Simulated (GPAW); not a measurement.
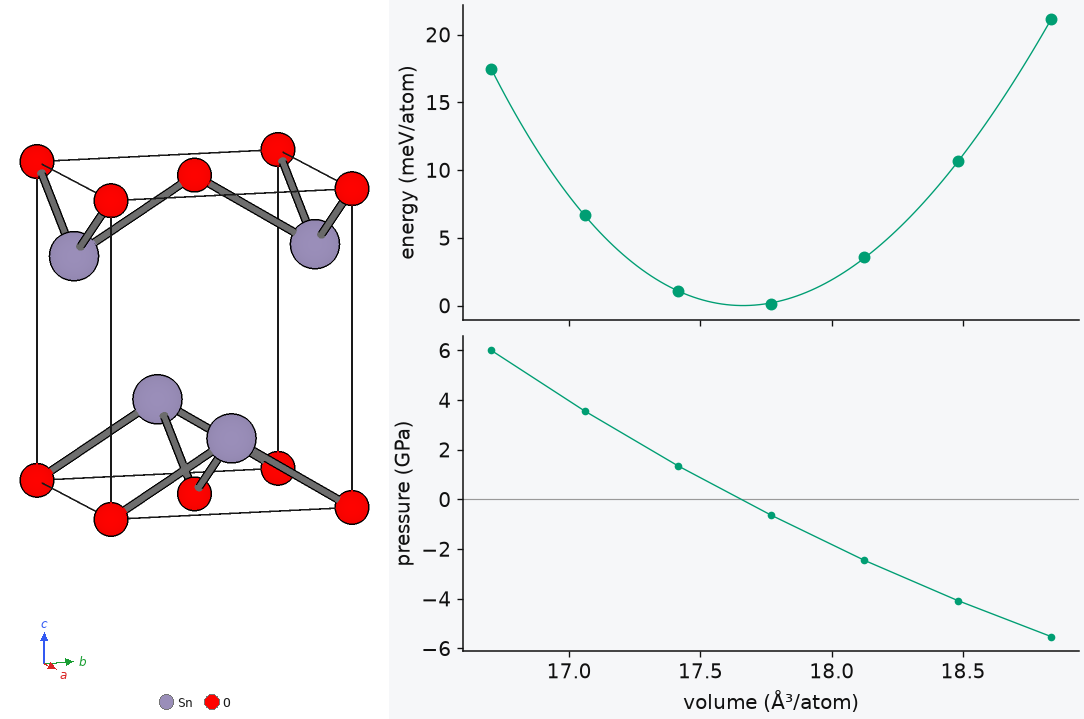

The figure shows the energy and pressure against volume for SnO, space group P4/nmm (No. 129). The conventional cell is drawn beside the plot.

Cell as given: a = 3.814 Å, b = 3.814 Å, c = 4.887 Å, α = 90.00°, β = 90.00°, γ = 90.00°; 4 atoms.

Calculation (GPAW 26.7.0): PAW DFT in plane waves, on a grid or in atomic orbitals, no spin polarisation; energies at scaled volumes of the given cell, shape and fractions fixed, counted from the fit's minimum, third-order Birch-Murnaghan fit. Level: r2SCAN.

k mesh 6×6×5; occupations Fermi–Dirac; smearing width 0.05 eV; potentials GPAW PAW data sets (gpaw data 1.2.1); wave cutoff 800 eV; program settings basis pw.

The numbers behind the figure:

```csv
volume (Å³/atom),energy (meV/atom),pressure (GPa)
16.70,17.44,6.00
17.06,6.68,3.56
17.41,1.09,1.35
17.77,0.14,-0.64
18.12,3.56,-2.46
18.48,10.64,-4.08
18.84,21.13,-5.53
```

Note: the fit and the printed pressures may not fully agree, or the minimum may lie near the end of the range; the atomic fractions, and in a volume scan the shape, are frozen while scaling, which makes layered, chain and framework solids too stiff.

Timing: the r2SCAN equation of state behind this (4 atoms in its input) took 6.5 min of wall time on 4 MPI ranks of Arm Neoverse V1. The host was shared with other jobs.
